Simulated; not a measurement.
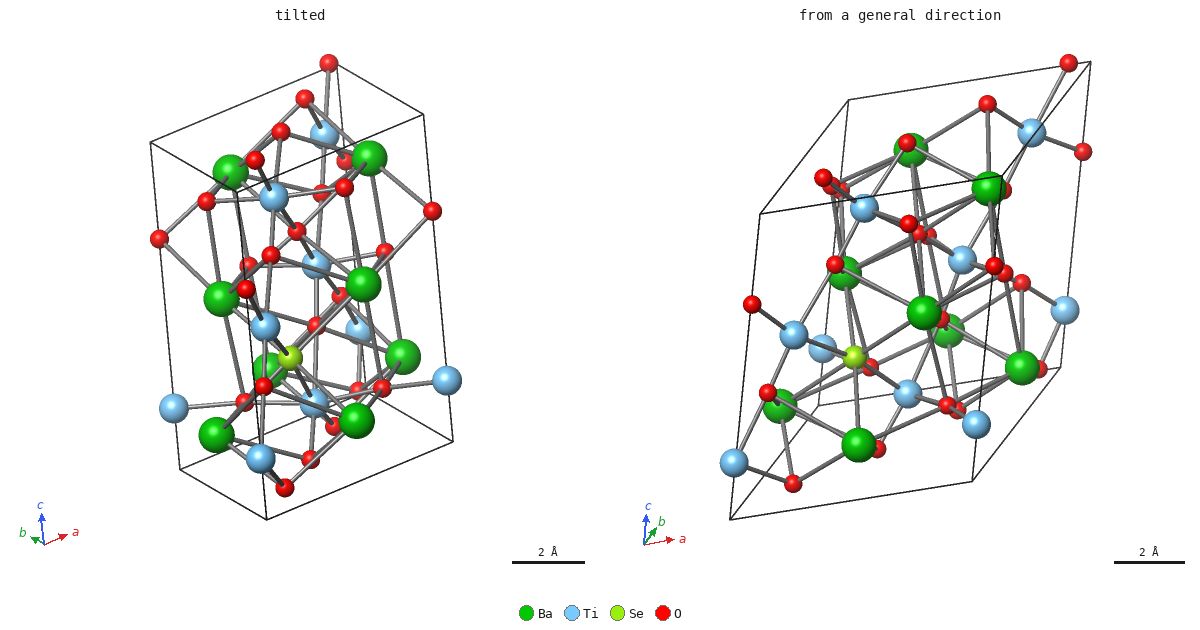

Drawn in the ball-and-stick manner and seen slightly off an axis and from a general direction. The supercell is drawn as a box. The host is BaTiO$_{3}$, in a cell of 30 sites, and the cell is neutral.

Q: Where does the cell differ from the host, and how?

A: Selenium on an oxygen site (a substitutional impurity). It is bonded to four Ba and two Ti in a distorted octahedral arrangement (about 2.9 to 3.0 Å to Ba, 2.4 Å to Ti).

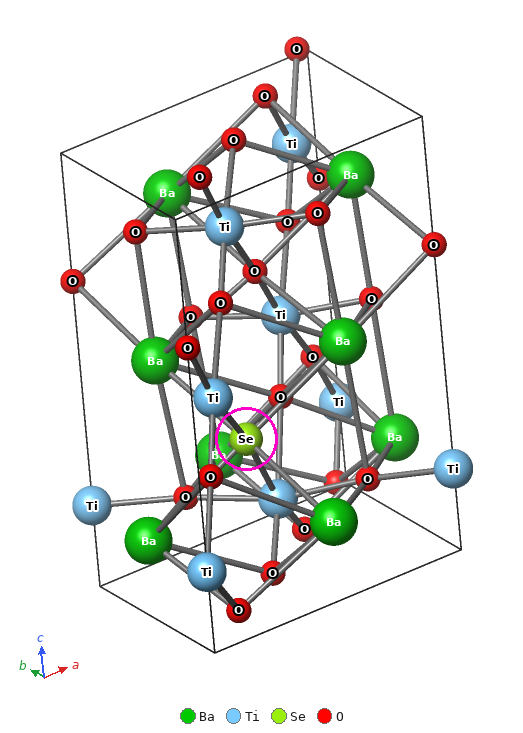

The same cell with a ring at the defect's site.

The atoms were relaxed in the host's cell with DFT PBE, scalar-relativistic, plane waves, PAW.

The PBE relaxation behind this (30 atoms in its input) needed 48 s of wall time on 8 threads of Arm Neoverse V1, with a peak memory of 1.3 GiB. The machine was shared, and the program was a development build.
